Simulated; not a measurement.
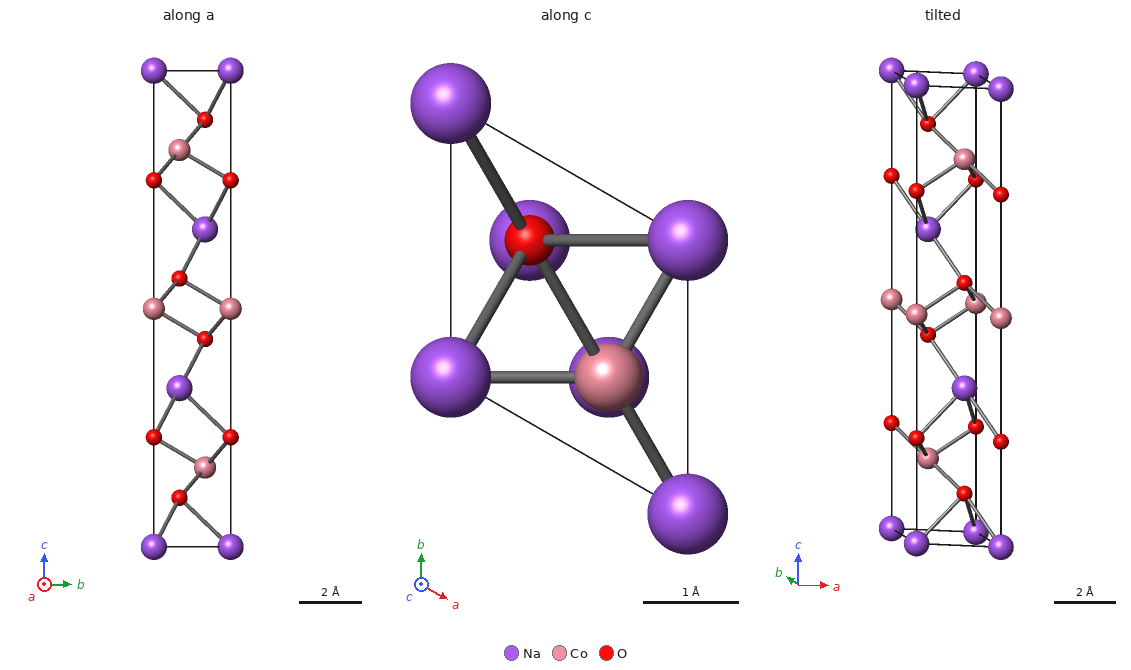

Crystal structure, ball-and-stick style, seen along the a axis, along the c axis and slightly off an axis. The outline marks the conventional unit cell.

Cell dimensions are a = 2.882 Å, b = 2.882 Å, c = 15.481 Å, α = 90.00°, β = 90.00°, γ = 120.00°.

Bonds shown: Co–O up to 2.43 Å, Na–O up to 2.91 Å (cut-off distances).

> What is the formula unit?

NaCoO2. The cell holds 3 Na, 3 Co, 6 O, counting shared atoms by their share.

> Which space group does it belong to?

R-3m (No. 166), with Na on 3a, Co on 3b and O on 6c.

> Which textbook structure type do you recognise?

Α-NaFeO₂ type.

> In how many dimensions do the bonds extend?

With all bonds counted the structure is a three-dimensional framework. Leaving out the bonds to Na, what remains is CoO2 layers parallel to (001).

Starting structure: a structure listed in the Materials Project. Earlier steps of the study may have refined or changed the cell and positions. The program was used for an electronic-structure calculation on it.

At this level of theory the cell isn't at rest (compressed, at 6 GPa), so its distances can differ from those at equilibrium, the more so the softer the solid.

Cost: the PBE band structure behind this (4 atoms in its input) took 4.5 s of wall time on 2 threads of Arm Neoverse V1, with a peak memory of 0.37 GiB. Command: `dft run input.yaml --threads 2 --pin off --max-ram 2211MiB --backend cpu --events-out ev --progress --plain --runs-dir out`. The host was shared with other jobs. The program was a development build.
